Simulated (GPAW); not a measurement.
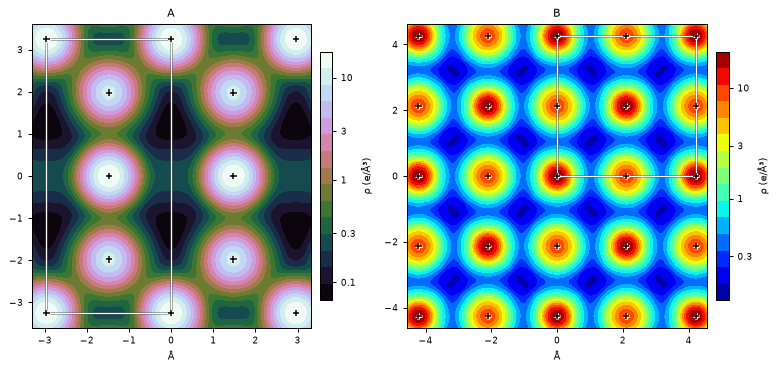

The valence electron density of 2 systems, each on a plane through atoms (crosses mark nuclei in the plane).

Level of theory: GPAW 26.7.0, Kohn-Sham DFT of a periodic cell, PBE, GPAW PAW data sets (gpaw-data 1.2.1).

System 1: TiO2, the (110) plane of the conventional cell. Space group P4₂/mnm; a cell that goes back to a database of computed crystals (as listed there, or changed since), not necessarily the ambient phase; computed pressure about 5 GPa in this cell.

System 2: CoO, the (110) plane of the conventional cell. Space group I4/mmm; spin-polarised.

```yaml
crystal:
  lattice:
    - [3.01600, 0.00000, 0.00000]
    - [0.00000, 3.01600, 0.00000]
    - [0.00000, 0.00000, 4.21450]
  atoms:
    - { symbol: Co, position: [0.00000, 0.00000, 0.00000] }
    - { symbol: Co, position: [0.50000, 0.50000, 0.50000] }
    - { symbol: O, position: [0.00000, 0.00000, 0.50000] }
    - { symbol: O, position: [0.50000, 0.50000, 0.00000] }
```

### Match each panel to its system.

Panel A is system 1, TiO2: the plane holds Ti and O. Ti–O (1.95 Å): ρ is about 0.75 e/Å³ halfway. Panel B is system 2, CoO: the plane holds Co and O. Co–O (2.11 Å): ρ is about 0.44 e/Å³ halfway.

Run times: of two timed runs behind this (PBE single point; inputs of 2 to 6 atoms), the shorter took 96 s of wall time and the longer 1.8 min, on one thread of Arm Neoverse V2 or Intel Xeon 6975P-C (Granite Rapids). The hosts were shared with other jobs, which can slow a run.
